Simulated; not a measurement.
## Electronic structure of Ge in real space

```
CELL_PARAMETERS angstrom
5.67485 0.00000 0.00000
0.00000 5.67485 0.00000
0.00000 0.00000 5.67485
ATOMIC_POSITIONS crystal
Ge 0.00000 0.00000 0.00000
Ge 0.50000 0.50000 0.00000
Ge 0.50000 0.00000 0.50000
Ge 0.00000 0.50000 0.50000
Ge 0.25000 0.25000 0.25000
Ge 0.75000 0.75000 0.25000
Ge 0.75000 0.25000 0.75000
Ge 0.25000 0.75000 0.75000
```

Space group Fd-3m; a cell that goes back to a database of computed crystals (as listed there, or changed since), not necessarily the ambient phase.

The calculation used DFT r2SCAN, scalar-relativistic, plane waves, PAW.

In a PAW calculation such maps are meaningful between the atoms, not at the nuclei.

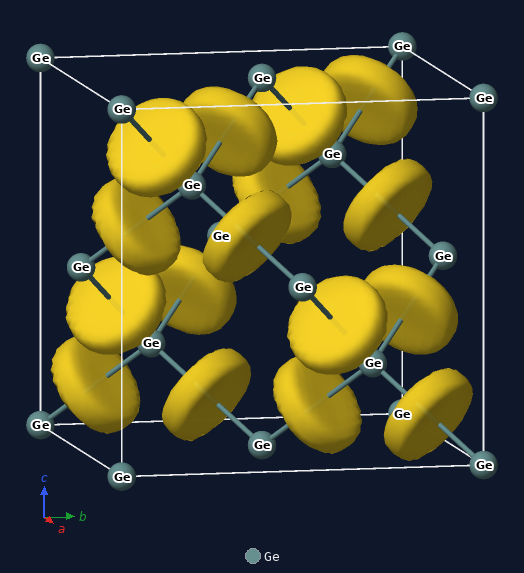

Figure 1. Isosurface of the ELF at 0.6 (yellow), seen slightly off an axis. Core shells and regions of very low density are left out. Sticks mark near contacts.

**What do the ELF domains correspond to?**

The surface consists of 16 regions between bonded Ge–Ge atoms (shared pairs), counted in one cell of 8 atoms. Any copies at cell faces, edges or corners count once. Profiles from the grid: Ge–Ge (2.46 Å): the ELF peaks at about 0.80 between the atoms, as expected for a shared electron pair.

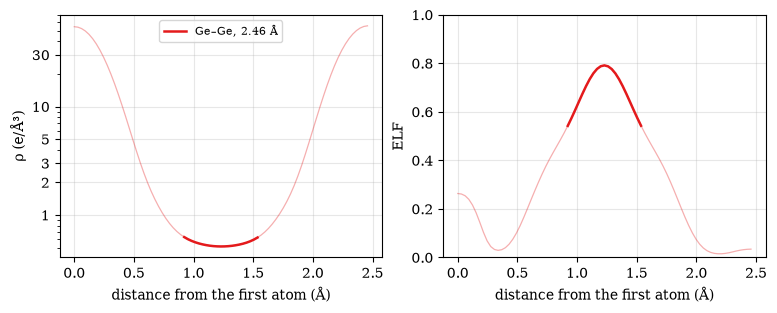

Figure 2. Valence charge density (pseudo) and ELF along straight lines between neighbouring atoms. Thin, pale parts lie inside the atomic spheres.

**What can be read from the curves?**

Ge–Ge (2.46 Å): ρ is about 0.51 e/Å³ halfway; the ELF peaks at about 0.80 between the atoms; a covalent bond.

**Does the calculation make it a metal, or give it a gap?**

It is gapped, with a Kohn–Sham gap of 0.36 eV on the k-point mesh (the band edges may lie off the mesh, which would make the gap smaller).

Timing: a run of the r2SCAN cell relaxation behind this (2 atoms in its input) took 10 s of wall time on one thread of Intel Xeon Platinum 8488C (Sapphire Rapids), with a peak memory of 0.55 GiB. Command: `dft run input.yaml --threads 1 --pin off --max-ram 2560MiB --backend cpu --events-out ev --progress --plain --runs-dir out`. The host was shared, so the time is rough. The program was a development build.
